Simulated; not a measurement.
## Energy of HfSeS along an even scaling of the cell

System: HfSeS (P3m1, 3 atoms in the cell).
Method: Kohn-Sham DFT of a periodic cell, PBE, all-electron LAPW, scalar-relativistic, no spin polarisation.

The 7 runs differ only in the geometry, by an even scaling of the cell at fixed fractional positions. The structure derives from a Materials Project entry.

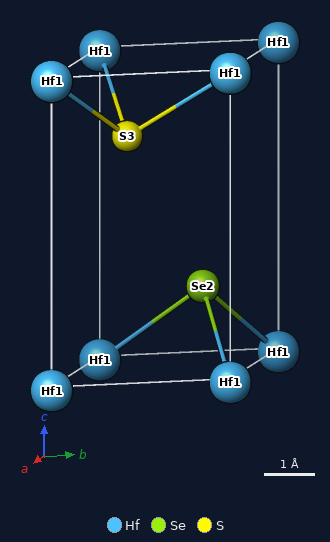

Figure 1. The structure of run 4 (ball-and-stick view of the cell of the calculation, seen slightly off an axis; atoms are numbered from 1 in the order of the input). An atom can appear more than once, as a periodic image.

**Input of run 4**
```yaml
crystal:
  lattice:
    - [3.7020407655, 0.0, 0.0]
    - [-1.8510203828, 3.2060613488, 0.0]
    - [0.0, 0.0, 6.2831612907]
  atoms:
    - { symbol: Hf, position: [0.0, 0.0, 0.98812109] }
    - { symbol: Se, position: [0.3333333333, 0.6666666667, 0.24248426] }
    - { symbol: S, position: [0.6666666667, 0.3333333333, 0.76939465] }
kpoints:
  mp_grid: { grid: [8, 8, 5] }
scf:
  occupations: { method: fermi_dirac, width: 0.05 }
hamiltonian:
  xc: pbe
  pseudopotentials: { kind: all_electron, lapw: { basis_error: 0.001 } }
output:
  forces: true
  stress: true
  eigenvalues: true
```

Command:
```bash
dft run input.yaml --threads 2 --pin off --max-ram 6144MiB --backend cpu --events-out ev --progress --plain --runs-dir out
```

Run 2 differs from it as follows:
```diff
-    - [3.7020407655, 0.0, 0.0]
-    - [-1.8510203828, 3.2060613488, 0.0]
-    - [0.0, 0.0, 6.2831612907]
+    - [3.6520070542, 0.0, 0.0]
+    - [-1.8260035272, 3.1627308838, 0.0]
+    - [0.0, 0.0, 6.198243296]
```

**Results, with one run withheld**

| run | volume per atom (Å³) | free energy per atom, from the lowest run given (meV) | pressure (GPa) | gap on the mesh (eV) |
| --- | --- | --- | --- | --- |
| 1 | 23.367 | 47.65 | 8.06 | 0.68 |
| 2 | 23.864 | ? | ? | ? |
| 3 | 24.361 | 11.57 | 3.71 | 0.76 |
| 4 | 24.858 | 3.02 | 1.84 | 0.80 |
| 5 | 25.355 | 0.00 | 0.14 | 0.83 |
| 6 | 25.853 | 2.00 | −1.40 | 0.86 |
| 7 | 26.350 | 8.54 | −2.79 | 0.89 |

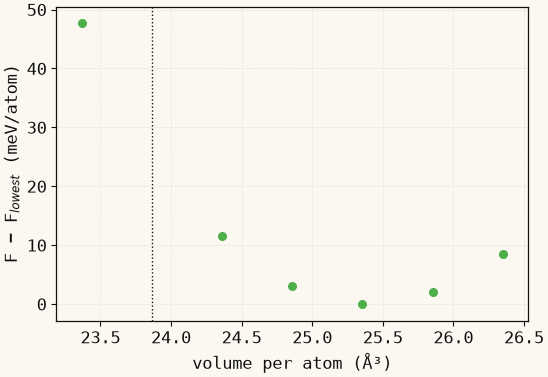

Figure 2. Free energy per atom of the runs given; the dotted line marks run 2.

Fit the runs given and predict run 2.

A cubic polynomial in V^(−2/3) (the Birch–Murnaghan form), fitted to the 6 runs given, misses them by under 0.01 meV per atom. With x = V^(−2/3) − 0.11699 Å⁻², it reads F = 1.6952 + 2732.4 x + 1.0895e+06 x² + 2.1717e+05 x³ (meV per atom). At run 2 it gives 26.23 meV per atom, and the run itself gives 26.24. The slope of the fit gives a pressure −dF/dV of 5.78 GPa there, and the run prints 5.78 GPa. The fit has its minimum at 25.398 Å³ per atom, where V d²F/dV² gives 81.8 GPa. Cell shape and fractional positions are held, so this is the stiffness under even scaling; the relaxed bulk modulus wasn't computed and can be far lower in a crystal of layers, chains or molecules like this one. The gap on the mesh goes, without turning, from 0.68 eV in run 1 to 0.89 eV in run 7; run 2 has 0.72 eV. These are gaps of this functional on this mesh, which can miss the band edges; they aren't the measured gap.

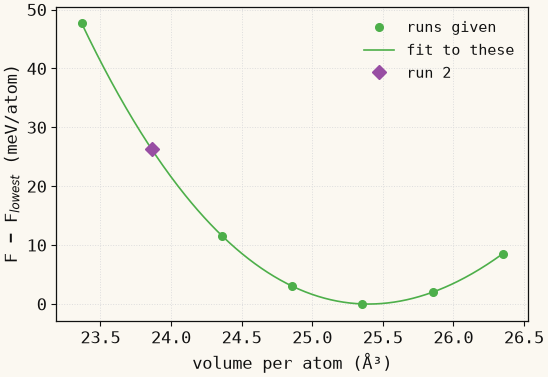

Figure 3. The fit and the withheld run.

**Output, shortened to warnings, some set-up lines, iterations and results (run 2)**
```
Basis set: ecut = 288.51893817331836 eV, 761 PW (Γ), exchange–correlation at level 2
Symmetry: 6 space group operations
k-points: 40 of 320 (time reversal used)
Initial density: superposition of atomic densities (chi_scale 0.1, normalization cell, long waves kept (reshape's long-wave potential 0.20 eV rms))
[...]
SCF iter   1: F=—  HF=-487243.529041 eV  |F-HF|=—  |Δ(HF+E_count)|=         —  Δρ=4.22e-2  dr2=1.89e0  ethr=2.36e-3  ⟨swp⟩=2.0  Hψ=12002  notcnv=0
SCF iter   2: F=—  HF=-487242.927290 eV  |F-HF|=—  |Δ(HF+E_count)|=   6.02e-1  Δρ=1.73e-2  dr2=3.57e-1  ethr=2.36e-3  ⟨swp⟩=2.3  Hψ=5872  notcnv=0
SCF iter   3: F=—  HF=-487242.881059 eV  |F-HF|=—  |Δ(HF+E_count)|=   4.62e-2  Δρ=1.08e-2  dr2=1.21e-1  ethr=4.46e-4  ⟨swp⟩=2.0  Hψ=5972  notcnv=0
SCF iter   4: F=—  HF=-487242.866999 eV  |F-HF|=—  |Δ(HF+E_count)|=         —  Δρ=3.64e-3  dr2=1.33e-2  ethr=1.51e-4  ⟨swp⟩=2.0  Hψ=5956  notcnv=0
SCF iter   5: F=—  HF=-487242.863277 eV  |F-HF|=—  |Δ(HF+E_count)|=   3.72e-3  Δρ=1.15e-3  dr2=1.23e-3  ethr=1.53e-6  ⟨swp⟩=2.0  Hψ=9578  notcnv=0
SCF iter   6: F=—  HF=-487242.864368 eV  |F-HF|=—  |Δ(HF+E_count)|=   1.09e-3  Δρ=4.08e-4  dr2=1.59e-4  ethr=1.53e-6  ⟨swp⟩=3.0  Hψ=5842  notcnv=0
SCF iter   7: F=—  HF=-487242.864582 eV  |F-HF|=—  |Δ(HF+E_count)|=   2.14e-4  Δρ=1.76e-4  dr2=3.17e-5  ethr=1.98e-7  ⟨swp⟩=3.0  Hψ=5841  notcnv=0
SCF iter   8: F=—  HF=-487242.864628 eV  |F-HF|=—  |Δ(HF+E_count)|=   4.56e-5  Δρ=6.80e-5  dr2=5.56e-6  ethr=3.96e-8  ⟨swp⟩=3.0  Hψ=5869  notcnv=0
SCF iter   9: F=—  HF=-487242.864644 eV  |F-HF|=—  |Δ(HF+E_count)|=   1.58e-5  Δρ=1.80e-5  dr2=4.08e-7  ethr=6.95e-9  ⟨swp⟩=3.0  Hψ=5956  notcnv=0
SCF iter  10: F=—  HF=-487242.864645 eV  |F-HF|=—  |Δ(HF+E_count)|=   9.02e-7  Δρ=7.31e-6  dr2=5.74e-8  ethr=5.10e-10  ⟨swp⟩=3.0  Hψ=5923  notcnv=0
SCF iter  11: F=-487242.864645 eV  HF=-487242.864645 eV  |F-HF|=1.55e-8  |Δ(HF+E_count)|=   9.75e-8  Δρ=3.52e-6  dr2=1.65e-8  ethr=7.17e-11  ⟨swp⟩=3.0  Hψ=5918  notcnv=0
SCF 1 converged in 11 iterations: F = -487242.864645 eV  dr2 = 1.65e-8
SCF converged after 11 iterations
Free energy (F): -487242.864645 eV
Harris-Foulkes:  -487242.864645 eV  (|F-HF|=1.55e-8)
Internal energy: -487242.864617 eV  (E = F + TS)
E sigma→0 (E₀):  -487242.864631 eV
Entropy (-TS):   -0.000027 eV (-0.009 meV/atom)
Fermi energy:    10.747400 eV
--- Per-component energies (eV) ---
  E_band       = -7058.583076
  E_kinetic    = 535093.083452
  E_xc         = -11510.885404
  E_electrostatic = -1010825.062666  (all electrons and nuclei)
  E_smearing   = -0.000027  (= −TS)
  E_closure    = 0.000000  (closes the sum)
  E_atoms      = -487223.675478  (free atoms, spherical and without spin; not in F)
  Σ components = -487242.864645   (vs F -487242.864645, Δ=0.00e0)
  Basis errors (estimates in eV, not in F): energy 3.5e-4 per atom: plane waves 3.1e-4 (1.7e-4 summed), levels above the bands 5.4e-76, relativity 7.7e-8, radial functions 4.8e-5, core shells 6.3e-8; eigenvalues (radial functions only) 1.9e-6; not estimated: angular momenta, meshes, grids; target …
--- Forces (eV/Å), atoms counted from 1 ---
  atom   1  Hf    -0.00000000    -0.00000000    -0.12067873
  atom   2  Se     0.00000000    -0.00000000     0.84158155
  atom   3  S     -0.00000000     0.00000000    -0.72090336
  max |Σ_I F_I| component: 5.37e-7 eV/Å
--- Stress (GPa, compression-positive) ---
        5.628066      -0.000000       0.000000
       -0.000000       5.628066      -0.000000
        0.000000      -0.000000       6.084862
  P = ⅓ Tr σ = 5.7803 GPa (57.803 kbar)
```

Notes: Spin–orbit coupling is left out, which matters for Hf.

Run times: 7 timed runs behind this (PBE single point; inputs of 3 atoms) took 44 to 48 s of wall time each (median 47 s), on 2 threads of Arm Neoverse V1. The hosts were shared with other jobs. The program was a development build.
